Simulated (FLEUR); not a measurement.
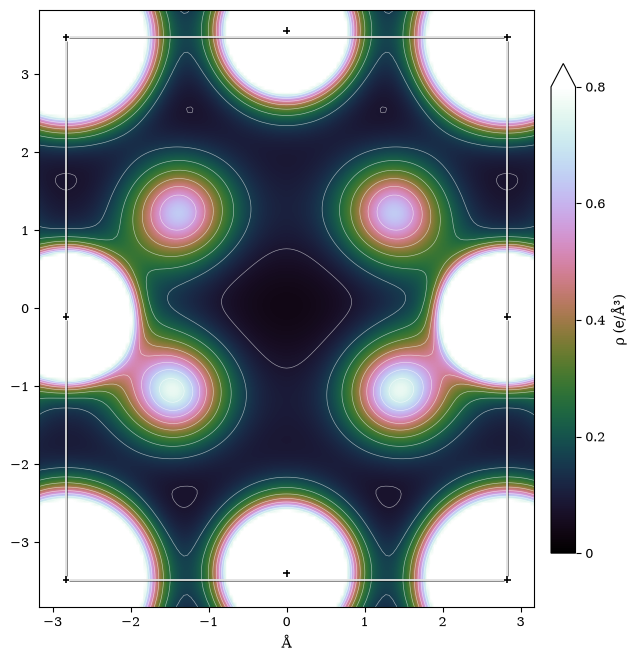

The electron density on a plane through atoms (crosses mark nuclei in the plane).

Method: Kohn-Sham DFT of a periodic cell, PBEsol, all-electron (FLEUR MaX-R8.1 (later development tree)).

Candidates:
A. BaTiO3, a = 5.65 Å, b = 5.65 Å, c = 6.96 Å, α = 90.00°, β = 90.00°, γ = 120.00°. Space group R3m.
B. CO2, a = 3.95 Å, b = 3.95 Å, c = 6.03 Å, α = 90.00°, β = 90.00°, γ = 90.00°. Space group I-42d; a structure from a database of computed crystals, not necessarily the ambient phase.
C. AlRh, a = 2.98 Å, b = 2.98 Å, c = 2.98 Å, α = 90.00°, β = 90.00°, γ = 90.00°. Space group P1; a structure from a database of computed crystals, not necessarily the ambient phase; changed on purpose from its base cell (atoms moved at random by about 0.05 A); not relaxed (largest force 0.7 eV/Å).

**Which system is this?**

Candidate A: BaTiO3 on the (100) plane of the conventional cell, which holds Ba, Ti and O. Ba–O (2.83 Å): ρ is about 0.2 e/Å³ halfway.

Wall-clock times: PBEsol band structure (6 atoms), 8.4 min on 4 MPI ranks of Arm Neoverse V1; PBEsol single point (2 runs, 2 to 5 atoms), 6 to 24 min each on 1 to 4 threads or MPI ranks of Intel Xeon Platinum 8488C (Sapphire Rapids). This isn't a like-for-like benchmark. The hosts were shared with other jobs, which can slow a run.
